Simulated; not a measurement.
# Calculations on Sb₂Au

Part 1: One mode

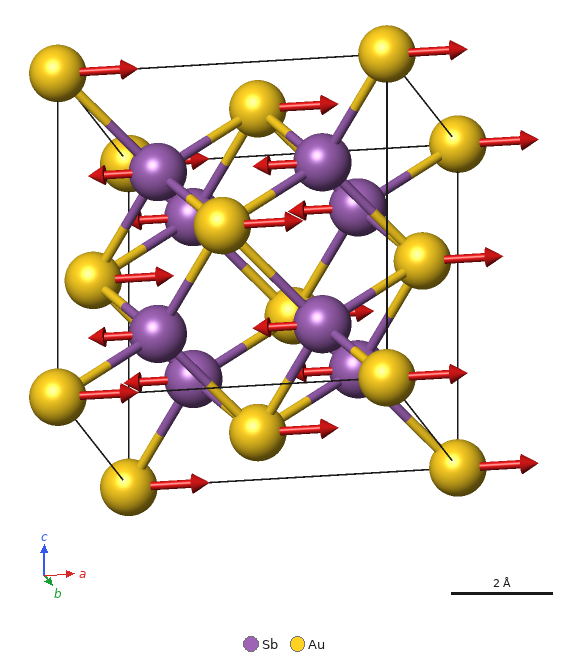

One vibrational mode of solid Sb$_{2}$Au at the zone centre. The red arrows give the relative displacements of the atoms. A ball-and-stick model of the conventional cell (4 times the calculation's cell), seen from a free direction. Lengths and directions refer to the drawn axes.

The calculation used DFT LDA, scalar-relativistic, plane waves, PAW.

Input
```yaml
crystal:
  lattice:
    - [0.0, 3.3619664018, 3.3619664018]
    - [3.3619664018, 0.0, 3.3619664018]
    - [3.3619664018, 3.3619664018, 0.0]
  atoms:
    - { symbol: Sb, position: [0.25, 0.25, 0.25] }
    - { symbol: Sb, position: [0.75, 0.75, 0.75] }
    - { symbol: Au, position: [0.0, 0.0, 0.0] }
basis:
  ecutwfc: 420
kpoints:
  mp_grid: { grid: [12, 12, 12] }
hamiltonian:
  xc: lda
scf:
  occupations: { method: fermi_dirac, width: 0.15 }
output:
  eigenvalues: true
phonons:
  method: dfpt
  eigenvectors: true
```

Run as
```bash
dft run input.yaml --threads 1 --pin off --max-ram 3072MiB --backend cpu --events-out ev --progress --plain --runs-dir out
```

The frequencies depend somewhat on the k-mesh and the smearing.

What mode is this, and where does it lie in the spectrum?

This is the T₁u mode (triply degenerate; one member of the set is drawn) at 87 cm⁻¹, the lowest optical level, infrared-active by symmetry. The Au sublattice moves against the Sb sublattice, along a; the kinetic energy is shared as Au 55 %, Sb 45 %. In this calculation the crystal has no gap, so free carriers would screen its infrared response.

Part 2: Softest mode

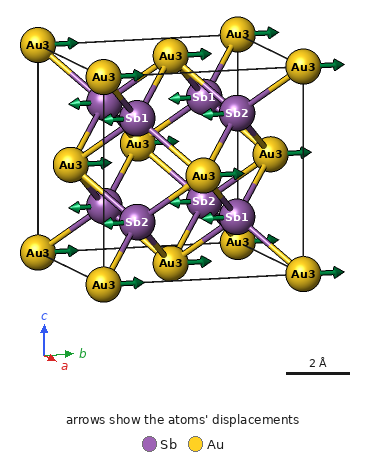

The lowest optical mode of crystalline Sb2Au at 0.98 times its rest volume, space group Fm-3m (No. 225), at the zone centre. The green arrows give the relative displacements of the atoms. The picture is a ball-and-stick view of the conventional cell (4 times the calculation's cell), seen slightly off an axis. Lengths and directions refer to the drawn axes.

Computed with DFT LDA, scalar-relativistic, plane waves, PAW. (plane-wave cutoff 420 eV; k-point mesh 12 × 12 × 12; occupations fermi dirac; smearing width 0.15 eV; no spin polarisation)

The frequencies depend somewhat on the k-mesh and the smearing.

### Is this crystal at a minimum with respect to the drawn distortion?

Yes: this softest mode has a real frequency, and so have all others here. That speaks for this wave vector alone: the rest of the zone isn't judged here. This is the T₁u mode (triply degenerate; one member of the set is drawn) at 93 cm⁻¹, the lowest optical level, infrared-active by symmetry. The Au sublattice moves against the Sb sublattice, along b; the kinetic energy is shared as Au 55 %, Sb 45 %. In this calculation the crystal has no gap, so free carriers would screen its infrared response.

Part 3: Softest mode

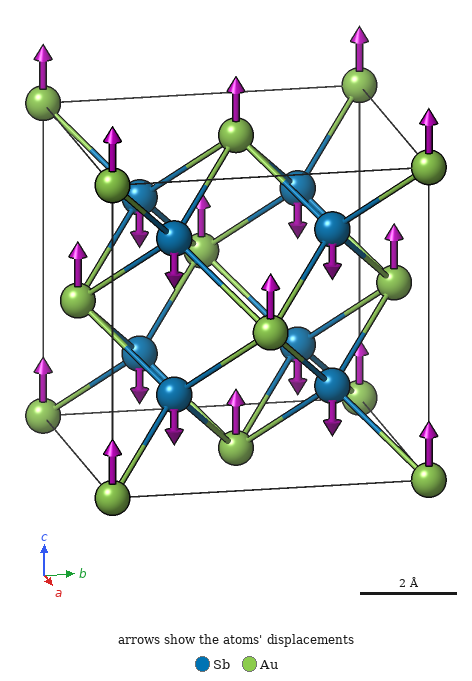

The lowest optical mode of crystalline Sb$_{2}$Au at 1.02 times its rest volume, space group Fm-3m (No. 225), at the zone centre. The purple arrows are the displacements of the atoms (eigenvector over the root of the mass), of arbitrary overall length and sign. The picture is a ball-and-stick view of the conventional cell (4 times the calculation's cell), seen slightly off an axis. Lengths and directions refer to the drawn axes.

Theory: DFT LDA, scalar-relativistic, plane waves, PAW. Set-up: plane-wave cutoff 420 eV; k-point mesh 12 × 12 × 12; occupations fermi dirac; smearing width 0.15 eV; no spin polarisation.

The frequencies depend somewhat on the k-mesh and the smearing.

Is this crystal at a minimum with respect to the drawn distortion?

Answer. Yes: this softest mode has a real frequency, and so have all others here. That speaks for this wave vector alone: the rest of the zone isn't judged here. This is the T₁u mode (triply degenerate; one member of the set is drawn) at 82 cm⁻¹, the lowest optical level, infrared-active by symmetry. The Au sublattice moves against the Sb sublattice, along c; the kinetic energy is shared as Au 55 %, Sb 45 %. In this calculation the crystal has no gap, so free carriers would screen its infrared response.

Cost: 3 timed runs behind this (LDA phonon) took 1.9 to 3.2 min of wall time each, on one thread of Arm Neoverse N1 or Arm Neoverse V1. The hosts were shared, so the times are rough. The program was a development build.
